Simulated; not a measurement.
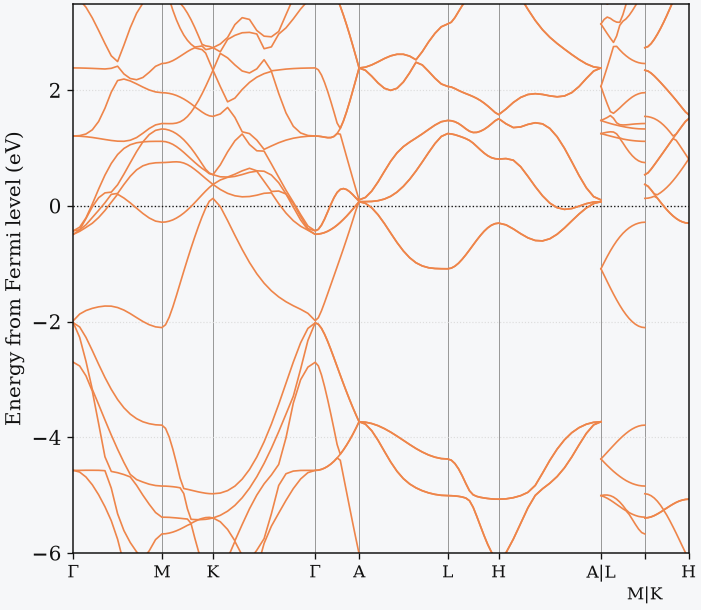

Band structure. Energies are counted from the Fermi level.

Question: What lattice type does the k path imply?

Answer: A hexagonal (primitive) lattice: the path Γ–M–K–Γ–A–L–H–A|L–M|K–H runs through the special points of its Brillouin zone.

Input of the run:

```yaml
crystal:
  lattice:
    - [3.559, 0.0, 0.0]
    - [-1.7795, 3.0821844121, 0.0]
    - [0.0, 0.0, 6.22]
  atoms:
    - { symbol: Se, position: [0.6666666667, 0.3333333333, 0.75] }
    - { symbol: Se, position: [0.3333333333, 0.6666666667, 0.25] }
    - { symbol: Ti, position: [0.0, 0.0, 0.5] }
    - { symbol: Ti, position: [0.0, 0.0, 0.0] }
hamiltonian:
  xc: r2scan
  pseudopotentials: { kind: paw }
kpoints:
  mp_grid: { grid: [9, 9, 5] }
  band_path:
    path:
      - [[0.0, 0.0, 0.0], [0.5, 0.0, 0.0], [0.3333333333, 0.3333333333, 0.0], [0.0, 0.0, 0.0], [0.0, 0.0, 0.5], [0.5, 0.0, 0.5], [0.3333333333, 0.3333333333, 0.5], [0.0, 0.0, 0.5]]
      - [[0.5, 0.0, 0.5], [0.5, 0.0, 0.0]]
      - [[0.3333333333, 0.3333333333, 0.0], [0.3333333333, 0.3333333333, 0.5]]
    npoints: 14
scf:
  occupations: { method: fermi_dirac, width: 0.05 }
  n_extra_bands: 10
output:
  forces: true
  stress: true
  eigenvalues: true
  fatbands: false
```

System: NiAs-type TiSe, space group P6_3/mmc (No. 194), 4 atoms in the cell.

Computed with an electronic-structure code: r2SCAN, built-in PAW, no spin polarisation, no spin-orbit coupling, 9×9×5 k mesh, 500 eV cutoff, Fermi-Dirac smearing of 0.05 eV.

Question: Metal, semiconductor or insulator?

Answer: A metal: 5 bands cross the Fermi level along this path.

Question: On which lines of the path do bands cross the Fermi level?

Answer: Bands cross the Fermi level on Γ–M, M–K, K–Γ, Γ–A, A–L, H–A and K–H, and not on L–H and L–M.

Question: Which levels at L lie nearest to the Fermi level?

Answer: At L the nearest levels lie 1.09 eV below and 1.25 eV above the Fermi level.

Spin-orbit coupling is left out, which matters for Se. The PAW data sets were made with another functional. The cell is at 4 GPa in this functional.

The r2SCAN band structure behind this (4 atoms in its input) needed 5.7 s of wall time on 2 threads of Intel Xeon 6975P-C (Granite Rapids), with a peak memory of 0.59 GiB. The command was `dft run input.yaml --threads 2 --pin off --max-ram 5632MiB --backend cpu --events-out ev --progress --plain --runs-dir out`. The host was shared with other jobs. The program was a development build.
